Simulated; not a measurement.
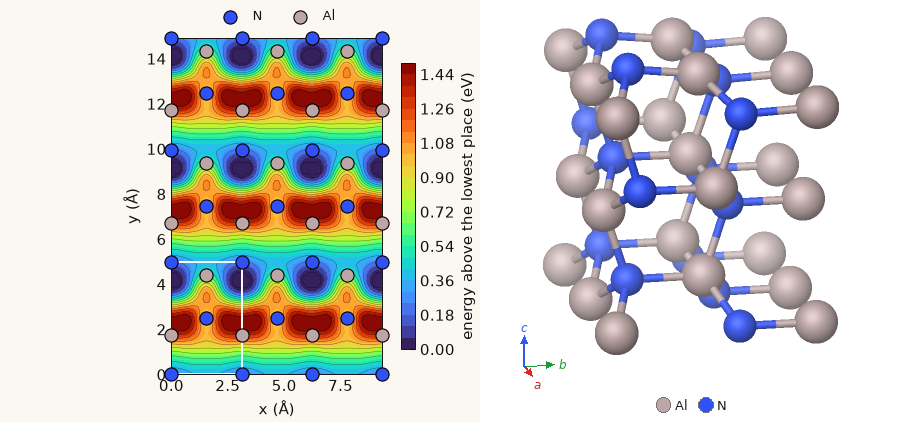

The picture above shows the energy of the adatom over the surface cell, seen from above for Ni on a slab of content AlN. The map is interpolated from a 4×4 grid and repeated; circles mark the atoms within 1 Å of the top, the white lines the surface cell, whose origin is the highest atom. The clean slab (repeated in the plane, vacuum cut away) is drawn beside the plot.

The given structure:
```
CELL_PARAMETERS angstrom
6.21880 0.00000 0.00000
0.00000 4.97880 0.00000
0.00000 0.00000 23.28330
ATOMIC_POSITIONS crystal
Al 0.50000 0.99844 0.36507
Al 0.00000 0.99844 0.36507
N 0.50000 0.61656 0.36507
N 0.00000 0.61656 0.36507
Al 0.75000 0.49844 0.40362
Al 0.25000 0.49844 0.40362
N 0.75000 0.11656 0.40362
N 0.25000 0.11656 0.40362
Al 0.75000 0.99844 0.48072
Al 0.25000 0.99844 0.48072
N 0.75000 0.61656 0.48072
N 0.25000 0.61656 0.48072
Al 0.00000 0.49655 0.51722
Al 0.50000 0.49655 0.51722
N 0.00000 0.11619 0.51817
N 0.50000 0.11619 0.51817
Al 0.00000 0.00438 0.59927
Al 0.50000 0.00438 0.59927
N 0.00000 0.62265 0.59646
N 0.50000 0.62265 0.59646
Al 0.25000 0.47272 0.62374
Al 0.75000 0.47272 0.62374
N 0.25000 0.11991 0.63294
N 0.75000 0.11991 0.63294
```

Method: energy and height of an adatom over a grid of places on the top face of the given rigid slab, only its height relaxed, places count in fractions of the surface's own cell from its highest atom, energies count from the lowest place, plane waves with PAW datasets, Γ-centred k mesh. Level: PBE with D3(BJ), collinear spin.

| setting | value |
| --- | --- |
| wave cutoff | 420 eV |
| k mesh | 5×6×1 |
| occupations | Gaussian |
| smearing width | 0.05 eV |
| boundary | dipole corrected |
| surface cell | (2, 1) |

Where does the adatom sit lowest, and where highest?

The lowest grid place is (0, 0.75) in fractions of the surface cell, with the adatom 1.38 Å high; the highest is (0.25, 0.5), 1.50 eV above it, at a height of 1.87 Å.

How does the place on top of the highest atom compare?

On top of the highest surface atom it lies 0.22 eV above the lowest place.

Limits of the calculation: a crossing between the sampled k points may be missed; another magnetic order may lie lower; bands overlap; odd k mesh can miss points on the zone edge; starting moments lost; xc potential rough in thin density.

The computed values:

Energy above the lowest place (eV); rows: first fraction, columns: second fraction:
```csv
,0,0.25,0.5,0.75
0,0.22,0.87,1.48,0.00
0.25,0.32,0.90,1.50,0.39
0.5,0.38,0.87,0.92,1.06
0.75,0.32,0.90,1.50,0.39
```

Time and hardware: 13 timed runs behind this (PBE+D3(BJ) relaxation; inputs of 24 to 25 atoms) needed 69 s to 3.5 min of wall time each (median 2.3 min), on 4 threads of AMD EPYC 9R45 (Zen 5) or Intel Xeon Platinum 8488C (Sapphire Rapids). Launch command: `dft run input.yaml --threads 4 --pin off --max-ram 10240MiB --backend cpu --events-out ev --progress --plain --runs-dir out`. The hosts were shared, and the program was a development build.
